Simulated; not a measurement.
# Geometry relaxation of NiSi₃₂ (part 1 of 4)

NiSi₃₂ (defect cell, 33 atoms in the cell), computed with DFT PBEsol, scalar-relativistic, plane waves, PAW, spin-polarised.

The structure derives from a Materials Project entry. It belongs to a series of runs on one base structure; here: Ni interstitial, charge +0, atoms relaxed.

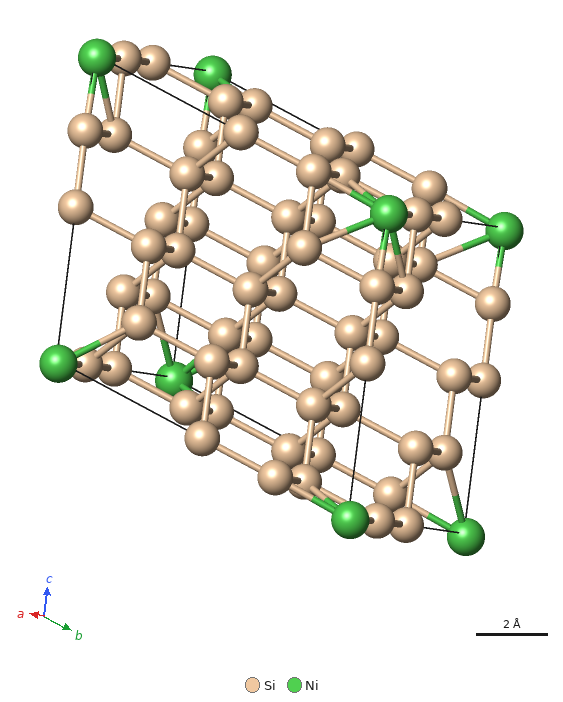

The input geometry (ball-and-stick view of the cell of the calculation, seen at an oblique angle). Near neighbours in the crystal (not all of them lie inside the picture): Si has 4 Si at 2.35 Å; Si has 1 Ni at 2.25 to 2.85 Å and 4 Si at 2.35 Å; Ni has 10 Si at 2.25 to 2.85 Å.

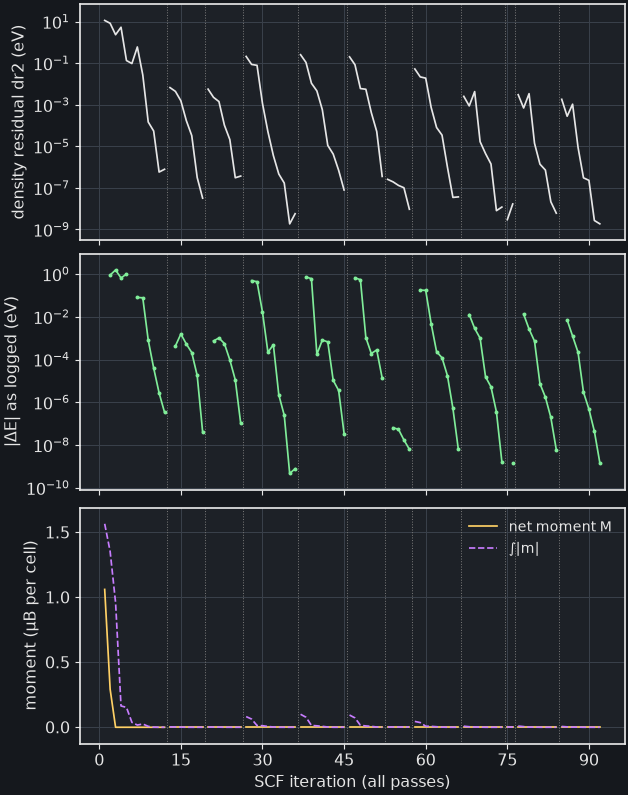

Convergence of the self-consistent field: density residual dr2, size of the energy change and magnetic moment against the SCF iteration. The dotted lines part the SCF passes of the relaxation: geometry steps, rejected trials and re-solves on a re-selected basis. The 12 passes take 2 to 12 iterations each, 92 in all. The net moment goes from 1.1 to 0.0 μB per cell, and ∫|m| falls to zero.

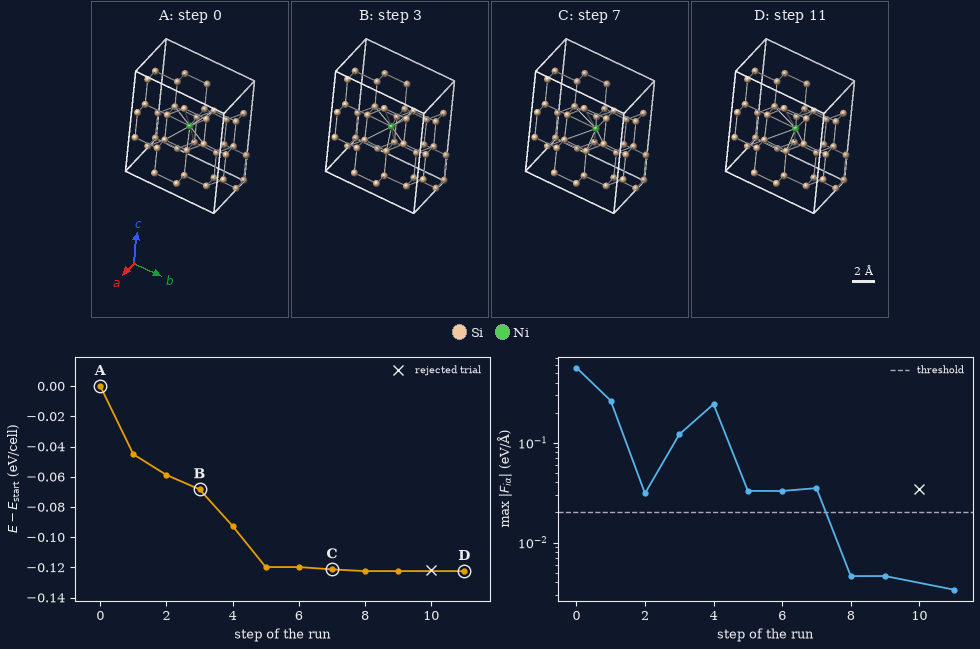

Frames of the relaxation (ball-and-stick view of the cell of the calculation (origin shifted), seen slightly off an axis) above the curves, on which the letters mark them (the first geometry is step 0 here and step 1 in the log).

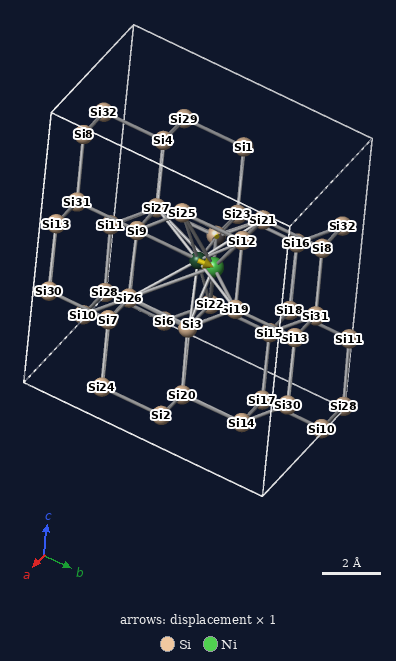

Start (faint) and end (solid) with the displacements as yellow arrows, at true length (ball-and-stick view of the cell of the calculation (origin shifted), seen slightly off an axis). The atom that moves furthest is Ni33 (0.60 Å). Largest moves by element: Ni 0.60 Å, Si 0.08 Å. The cell stays as it was. Among the contacts that change: Si9–Ni33 2.453 → 3.022 Å, Si27–Ni33 2.718 → 3.198 Å, Si26–Ni33 2.758 → 3.197 Å, Si25–Ni33 2.852 → 3.197 Å. Among the angles that change: Si23–Si5–Ni33 177.5° → 161.1°, Si20–Si3–Ni33 176.8° → 161.1°, Si27–Si5–Ni33 72.3° → 87.1°. Over 11 geometry steps the energy falls by 0.122 eV per cell of the calculation. The largest force component goes from 0.57 to 0.0034 eV/Å. The line search rejected the trial step at point 10 (counted from 0) and went back. (Atoms are counted from 1 in the order of the input.)

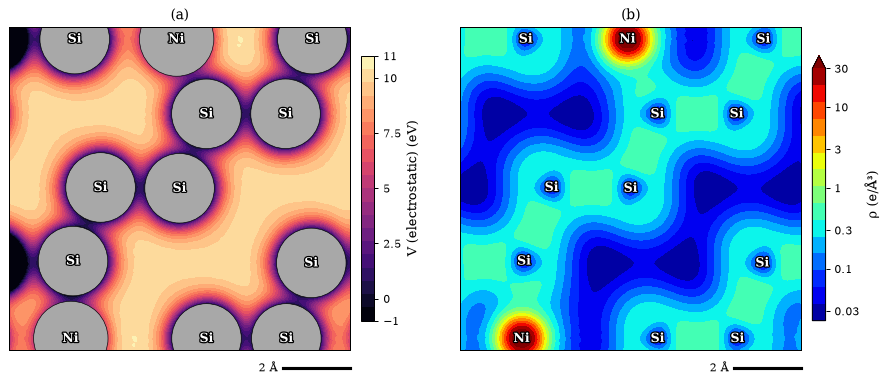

(a) electrostatic potential (local pseudopotential plus Hartree) felt by an electron; (b) valence charge density (pseudo) on the (101̄) plane of the calculation cell. Grey discs, where drawn, cover atomic cores. Atoms in the plane: Si and Ni. Si–Ni (2.29 Å): the density is about 0.47 e/Å³ at the midpoint. Si–Si (2.33 Å): ρ at the midpoint is about 0.57 e/Å³, a local maximum along the line. Si–Ni (2.39 Å): ρ is about 0.42 e/Å³ halfway. Away from the nuclei the density in this plane falls to 0.02 e/Å³ at its lowest. Outside the cores the potential energy rises away from the atoms and is highest about 1.9 Å from the nearest atoms; outside the discs it spans about 11 eV, and its zero is arbitrary. In a PAW calculation such maps are meaningful between the atoms, not at the nuclei.

These pictures come from the run below.

The input:
```yaml
crystal:
  lattice:
    - [-5.4338342764, 5.4338342764, -5.4338342764]
    - [5.4338342764, -5.4338342764, -5.4338342764]
    - [-5.4338342764, -5.4338342764, 5.4338342764]
  atoms:
    - { symbol: Si, position: [0.5, 0.0, 0.25] }
    - { symbol: Si, position: [0.25, 1.0, 0.5] }
    - { symbol: Si, position: [1.0, 1.0, 0.75] }
    - { symbol: Si, position: [0.75, 0.75, 0.25] }
    - { symbol: Si, position: [0.75, 1.0, 1.0] }
    - { symbol: Si, position: [0.5, 0.75, 0.5] }
    - { symbol: Si, position: [0.25, 0.75, 0.75] }
    - { symbol: Si, position: [0.0, 0.5, 0.25] }
    - { symbol: Si, position: [1.0, 0.75, 1.0] }
    - { symbol: Si, position: [0.75, 0.5, 0.5] }
    - { symbol: Si, position: [0.5, 0.5, 0.75] }
    - { symbol: Si, position: [0.25, 0.25, 0.25] }
    - { symbol: Si, position: [0.25, 0.5, 0.0] }
    - { symbol: Si, position: [1.0, 0.25, 0.5] }
    - { symbol: Si, position: [0.75, 0.25, 0.75] }
    - { symbol: Si, position: [0.5, 0.25, 0.0] }
    - { symbol: Si, position: [0.75, 0.25, 0.5] }
    - { symbol: Si, position: [0.5, 0.25, 0.75] }
    - { symbol: Si, position: [0.25, 0.25, 0.0] }
    - { symbol: Si, position: [0.0, 0.0, 0.5] }
    - { symbol: Si, position: [0.0, 0.25, 0.25] }
    - { symbol: Si, position: [0.75, 0.0, 0.75] }
    - { symbol: Si, position: [0.5, 0.0, 0.0] }
    - { symbol: Si, position: [0.25, 0.75, 0.5] }
    - { symbol: Si, position: [0.25, 0.0, 0.25] }
    - { symbol: Si, position: [0.0, 0.75, 0.75] }
    - { symbol: Si, position: [0.75, 0.75, 0.0] }
    - { symbol: Si, position: [0.5, 0.5, 0.5] }
    - { symbol: Si, position: [0.5, 0.75, 0.25] }
    - { symbol: Si, position: [0.25, 0.5, 0.75] }
    - { symbol: Si, position: [0.0, 0.5, 0.0] }
    - { symbol: Si, position: [0.75, 0.5, 0.25] }
    - { symbol: Ni, position: [-0.0126860392, 0.003188299, -0.0090145431], spin: 2.0 }
basis:
  ecutwfc: 420
  xc_grid: 2
kpoints:
  mp_grid: { grid: [2, 2, 2], shift: [0.5, 0.5, 0.5] }
hamiltonian:
  xc: pbesol
scf:
  occupations: { method: gaussian, width: 0.02 }
output:
  forces: true
  stress: false
  eigenvalues: true
  populations: true
  write_density: true
  write_potential: true
  elf: true
  volumetric_format: npy
magnetization:
  spin_polarized: true
relax:
  adjacent_minimum: "off"
  f_tol: 0.02
  max_steps: 60
```

Run as:
```bash
dft run input.yaml --threads 8 --pin off --max-ram 20480MiB --backend cpu --events-out ev --progress --plain --runs-dir out
```

Log:
```
Engine: dft, x86_64-unknown-linux-gnu
Pseudopotentials: kind: paw
Pseudopotential: Si, paw, valence charge 4, recommended cutoff 420 eV (normal), Si.paw
Pseudopotential: Ni, paw, valence charge 18, recommended cutoff 420 eV (normal), Ni.paw
Functional definition: PBEsol
  exchange = pbesol_x
  correlation = pbesol_c
Crystal: 33 atoms, lattice volume = 641.770 Å³
Basis set: ecut = 420 eV, 12527 PW (Γ), exchange–correlation on 128×128×128 points (8 copies of the dense FFT grid, shifted against one another)
Bands: 107, of which v1, the nominal top of the filled ones, is band 73 counted from 1 (72 counted from 0)
Symmetry: 1 space group operations
Space group: P1 (ITA 1), of the structure as read, at distance tolerance 8.6e-5 Å
Magnetic group: BNS 1.1 (UNI 1), of the structure as read, at distance tolerance 8.6e-5 Å
k-points: 4 of 8 (time reversal used)
Non-local potential: Si, projectors of the file, l = 0: 2, l = 1: 2, l = 2: 2
Non-local potential: Ni, projectors of the file, l = 0: 3, l = 1: 2, l = 2: 3, l = 3: 1
PAW form: soft (Blöchl's): semilocal exchange-correlation on the pseudo side does not see the compensation charge
PAW frozen core: Si, regenerated for the run's functional, and the local potential with it (the file was generated under x = pbe(κ = 0.804, μ = 0.2195149727645171), c = pbe(β = 0.06672455060314922))
PAW frozen core: Ni, regenerated for the run's functional, and the local potential with it (the file was generated under x = pbe(κ = 0.804, μ = 0.2195149727645171), c = pbe(β = 0.06672455060314922))
PAW one-centre angular grid: Si, 110 points (default); XC on 64 Gauss nodes
PAW one-centre angular grid: Ni, 590 points (default); XC on 64 Gauss nodes
Initial density: superposition of atomic densities (chi_scale 0.1, normalization cell)
Starting moments: Σ|m| = 2 μB on 1 of 33 sites
Initial wavefunctions: pseudopotential atomic-orbital guess
Functional: x = pbesol(κ = 0.804, μ = 0.12345679012345678), c = pbesol(β = 0.046)
SCF iter   1: F=—  HF=-25691.746689 eV  |F-HF|=—  |Δ(HF+E_count)|=         —  Δρ=2.66e-2 (↑2.66e-2 ↓2.59e-2)  dr2=1.15e1  dr2_m=1.14e0  M=1.061 μB ∫|m|=1.566 μB  β_m=0.30  ethr=3.10e-3  ⟨swp⟩=6.8  Hψ=4067  notcnv=0  defer=80
Mixer restart at iter 1: flushing history
preconditioner: auto → Kerker (q_TF=auto, 2.132 Å⁻¹)  [metal: Δε(μ)=0.005 eV  Ē_g=7.865 eV  σ=0.020 eV  W_gap=0.15  n_scr=86 (ndim 8)  ℏωp=17.2 eV  f_vac=0.000  D(μ)=45.77/eV (n_scr^D=530)]
spin=Collinear: Kerker preconditioning applied to the charge; magnetization (m = ρ↑ − ρ↓) channel mixes plain (no charge-response kernel on spin).
SCF iter   2: F=—  HF=-25690.850752 eV  |F-HF|=—  |Δ(HF+E_count)|=   8.96e-1  Δρ=2.77e-2 (↑1.98e-2 ↓2.77e-2)  dr2=8.38e0  dr2_m=1.50e0  M=0.293 μB ∫|m|=1.353 μB  β_m=0.65  ethr=3.10e-3  ⟨swp⟩=1.0  Hψ=992  notcnv=0  defer=95
SCF iter   3: F=—  HF=-25692.399537 eV  |F-HF|=—  |Δ(HF+E_count)|=    1.55e0  Δρ=1.93e-2 (↑1.93e-2 ↓8.96e-3)  dr2=2.36e0  dr2_m=6.78e-1  M=0.000 μB ∫|m|=0.960 μB  β_m=0.82  ethr=3.10e-3  ⟨swp⟩=3.0  Hψ=1548  notcnv=0  defer=212
SCF iter   4: F=—  HF=-25693.054899 eV  |F-HF|=—  |Δ(HF+E_count)|=   6.55e-1  Δρ=1.86e-2 (↑1.46e-2 ↓1.86e-2)  dr2=5.41e0  dr2_m=3.39e-2  M=0.000 μB ∫|m|=0.164 μB  β_m=0.69  ethr=1.62e-3  ⟨swp⟩=3.0  Hψ=1653  notcnv=0  defer=222
SCF iter   5: F=—  HF=-25692.058564 eV  |F-HF|=—  |Δ(HF+E_count)|=   9.96e-1  Δρ=3.96e-3 (↑9.10e-4 ↓3.96e-3)  dr2=1.35e-1  dr2_m=2.66e-2  M=0.000 μB ∫|m|=0.153 μB  β_m=0.77  ethr=1.62e-3  ⟨swp⟩=2.8  Hψ=1492  notcnv=0  defer=222
preconditioner: auto → Resta (q_TF=auto, 2.132 Å⁻¹)  ε∞=6.0  [insulator: Δε(μ)=0.769 eV  Ē_g=7.733 eV  σ=0.020 eV  W_gap=1.00  n_scr=86 (ndim 8)  ℏωp=17.2 eV  f_vac=0.000  D(μ)=0.00/eV (n_scr^D=0)  ε∞_Penn≈6.0]
spin=Collinear: Resta preconditioning applied to the charge; magnetization (m = ρ↑ − ρ↓) channel mixes plain (no charge-response kernel on spin).
SCF iter   6: F=—  HF=-25692.056187 eV  |F-HF|=—  |Δ(HF+E_count)|=         —  Δρ=3.16e-3 (↑3.16e-3 ↓1.20e-3)  dr2=9.67e-2  dr2_m=6.07e-3  M=0.000 μB ∫|m|=0.038 μB  β_m=0.77  ethr=9.23e-5  ⟨swp⟩=2.8  Hψ=1437  notcnv=0  defer=222
Mixer restart at iter 6: flushing history
SCF iter   7: F=—  HF=-25692.136387 eV  |F-HF|=—  |Δ(HF+E_count)|=   8.02e-2  Δρ=6.24e-3 (↑5.40e-3 ↓6.24e-3)  dr2=6.08e-1  dr2_m=1.07e-3  M=0.000 μB ∫|m|=0.017 μB  β_m=0.41  ethr=6.62e-5  ⟨swp⟩=3.0  Hψ=1596  notcnv=0  defer=222  recentre
SCF iter   8: F=—  HF=-25692.059028 eV  |F-HF|=—  |Δ(HF+E_count)|=   7.74e-2  Δρ=1.76e-3 (↑1.76e-3 ↓5.49e-4)  dr2=2.74e-2  dr2_m=2.32e-3  M=0.000 μB ∫|m|=0.025 μB  β_m=0.54  ethr=6.62e-5  ⟨swp⟩=3.0  Hψ=1689  notcnv=0  defer=222
SCF iter   9: F=—  HF=-25692.059843 eV  |F-HF|=—  |Δ(HF+E_count)|=   8.15e-4  Δρ=1.82e-4 (↑5.88e-5 ↓1.82e-4)  dr2=1.49e-4  dr2_m=6.63e-5  M=0.000 μB ∫|m|=0.007 μB  β_m=0.71  ethr=1.87e-5  ⟨swp⟩=2.0  Hψ=1145  notcnv=0  defer=222
SCF iter  10: F=—  HF=-25692.059883 eV  |F-HF|=—  |Δ(HF+E_count)|=   4.00e-5  Δρ=6.84e-5 (↑3.53e-5 ↓6.84e-5)  dr2=5.49e-5  dr2_m=1.83e-6  M=0.000 μB ∫|m|=0.001 μB  β_m=0.78  ethr=1.02e-7  ⟨swp⟩=2.2  Hψ=1328  notcnv=0  defer=222
SCF iter  11: F=—  HF=-25692.059886 eV  |F-HF|=—  |Δ(HF+E_count)|=   2.73e-6  Δρ=6.54e-6 (↑6.54e-6 ↓4.94e-6)  dr2=5.80e-7  dr2_m=7.00e-9  M=0.000 μB ∫|m|=0.000 μB  β_m=0.88  ethr=3.76e-8  ⟨swp⟩=2.0  Hψ=1098  notcnv=0  defer=222
SCF iter  12: F=-25692.059885 eV  HF=-25692.059886 eV  |F-HF|=6.74e-7  |Δ(HF+E_count)|=   3.39e-7  Δρ=6.11e-6 (↑6.07e-6 ↓6.11e-6)  dr2=7.91e-7  dr2_m=4.74e-10  M=0.000 μB ∫|m|=0.000 μB  ethr=3.97e-10  ⟨swp⟩=15.1  Hψ=7472  notcnv=0
WARN: the starting moments were not kept: the SCF closed with an absolute magnetisation of 5.8e-5 μB, where they sum to 2 μB in size (1 site). That is at most 0.1 of that sum. Measured as dr2_m measures the in/out step, that magnetisation stands 1.4e-10 eV from none, at or under the dr2_threshold of 1.0e-5 eV: it is no larger than a step whose dr2_m would equal this threshold. The system may hold no moment; this SCF shows only that its start led to no more than that. To try another start: raise the starting moments (crystal.atoms[].spin, magnetization.per_species, magnetization.initial_magnetization, or on a non-collinear deck that types none of these the spinor_matrix: blocks that start its atoms; where the total moment is fixed, keep their sum and leave initial_magnetization as it is; typed ones take the place of any that the run laid by itself, positive ones on a crystal's lanthanoids without a Hubbard term where scf.initial_density.shell_occupations: [] is typed) or, if the notice of its spin-set hold's release reads "site moments contracting" or "site moments show no strong build", lengthen the hold (scf.mixing.spin_hold: { on: { confirm: 4 } }). Each may lead to a state that holds a moment. A second SCF, from the converged charge density, with the starting moments and any scf.initial_density.shell_occupations laid on it anew, would have followed, and was not run: the deck does not ask for one (magnetization.retry_lost_moments is false, the default). To let it run, set magnetization.retry_lost_moments: true and run the deck again, where that key's refused combinations let it; where memory then withholds it, that run's warning says so.
SCF 1 converged in 12 iterations: F = -25692.059885 eV  dr2 = 7.91e-7
  greatest PAW one-centre occupation: 1.002 electrons in one spin orbital (limit 2), on the Ni atom at site 32 (counted from 0), in its partial waves of l = 1
relax step   1: F+E_penalty+E_count = -25692.05988522 eV  Δ(F+E_penalty+E_count) = +0.000e0 eV  max|allowed force component| = 5.666e-1 eV/Å  Δτ_max = 0.0000 Å  (12 SCF iters, dr2 threshold 1.00e-5 eV, accepted)
Initial density: handed on by an earlier stage of this run
Starting moments: Σ|m| = 2 μB on 1 of 33 sites; this step starts from the density that it was given
Initial wavefunctions: those handed on with the density
iter 1 solved again at ethr=4.11e-6 eV; its pass at ethr=3.10e-3 eV (dr2=6.00e-3 eV) is discarded
```

Cost: the PBEsol relaxation behind this (33 atoms in its input) took 4.9 min of wall time on 8 threads of Intel Xeon at 2.5 GHz (Skylake/Cascade Lake), with a peak memory of 2.7 GiB. The host was shared with other jobs. The program was a development build.
